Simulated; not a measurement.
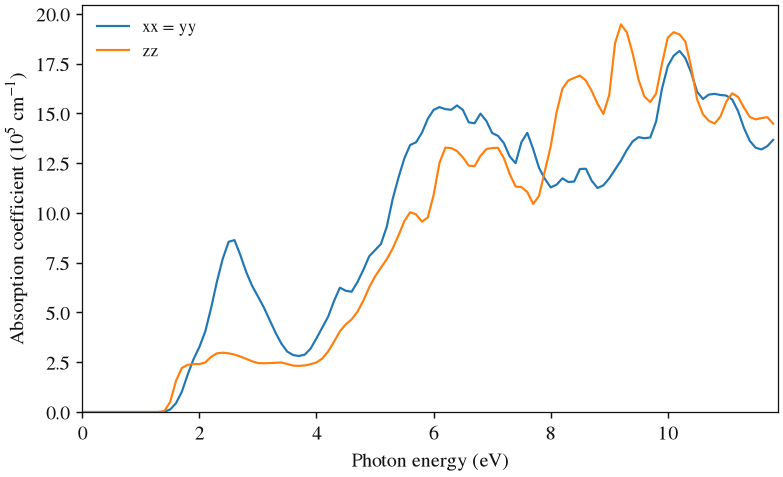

Optical absorption coefficient from interband transitions, 12×12×8 mesh, 0.1 eV broadening.

System: ZrS₂, space group P-3m1 (No. 164), 3 atoms in the cell.

```cif
data_structure
_symmetry_space_group_name_H-M 'P 1'
_symmetry_Int_Tables_number 1
_cell_length_a 3.6346
_cell_length_b 3.6346
_cell_length_c 5.7202
_cell_angle_alpha 90.000
_cell_angle_beta 90.000
_cell_angle_gamma 120.000
_cell_volume 65.44
loop_
_atom_site_label
_atom_site_type_symbol
_atom_site_fract_x
_atom_site_fract_y
_atom_site_fract_z
_atom_site_occupancy
Zr1 Zr 0.00000 0.00000 0.00000 1
S1 S 0.33333 0.66667 0.25533 1
S2 S 0.66667 0.33333 0.74467 1
```

DFT PBE+D3(BJ), scalar-relativistic, plane waves, PAW, no spin polarisation, 12×12×6 k mesh.

**Where does absorption set in?**

The smallest direct gap is 1.41 eV; the absorption coefficient reaches a twentieth of its peak at about 1.7 eV.

**What does the number of distinct curves say about the crystal?**

Two diagonal components agree and the third differs: the response is uniaxial.

**Where are the main peaks of the absorption coefficient?**

The most prominent peaks of the absorption coefficient (xx = yy) lie at 2.6 eV (8.6), 6.4 eV (15) and 10.2 eV (18), heights in 10⁵ cm⁻¹. For zz they lie at 6.2 eV (13), 9.2 eV (19) and 10.1 eV (19).

**Does it absorb visible light at this level?**

It absorbs visible light at this level: direct transitions start below the visible range, in the infrared (semilocal gaps are too small, so the true onset lies higher).

Independent particles: no excitons or local fields.

The PBE+D3(BJ) single point behind this (3 atoms in its input) took 50 s (wall time) on one thread of Intel Xeon Platinum 8488C (Sapphire Rapids), with a peak memory of 0.99 GiB. The command was `dft run input.yaml --threads 1 --pin off --max-ram 3072MiB --backend cpu --events-out ev --progress --plain --runs-dir out`. The host was shared, and the program was a development build.
